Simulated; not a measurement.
```
Cu
1.0
     2.42057    0.00000    0.00000
     0.00000    7.89938    0.00000
     0.00000    0.00000    2.45888
Cu
4
Cartesian
  0.0000 1.0575 1.8442
  1.2103 5.0072 1.8442
  0.0000 6.8419 0.6147
  1.2103 2.8922 0.6147
```

Space group Cmcm; a cell that goes back to a database of computed crystals (as listed there, or changed since), not necessarily the ambient phase; computed pressure about 9 GPa in this cell.

The calculation used Kohn-Sham DFT of a periodic cell, HSE06, built-in PAW.

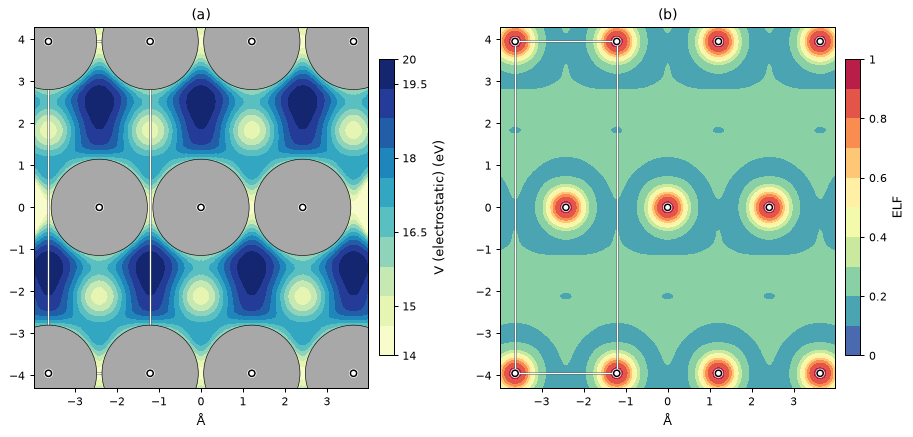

Cu. (a) electrostatic potential energy of an electron; (b) ELF on the (001) plane of the conventional cell. Circles mark the nuclei in the plane (Cu). Grey discs cover the atomic cores in the potential map.

In a PAW calculation such maps are meaningful between the atoms, not at the nuclei.

### Describe what can be read from this map.

- The section cuts through Cu sites.
- Cu–Cu (2.42 Å): the ELF is about 0.20 at the midpoint (no shared electron pair shows on this line).
- The features right at Cu lie inside the PAW spheres, where the map follows smoothed inner orbitals and isn't to be read closely.
- Outside the cores the potential energy rises away from the atoms and is highest about 1.9 Å from the nearest atoms; its zero is arbitrary.

Run time: a run of the HSE06 single point behind this (2 atoms in its input) took 23 s of wall time on one NVIDIA H100 GPU, with 2 threads of AMD EPYC 7R13 (Zen 3). The host was shared, so the time is rough. The program was a development build.
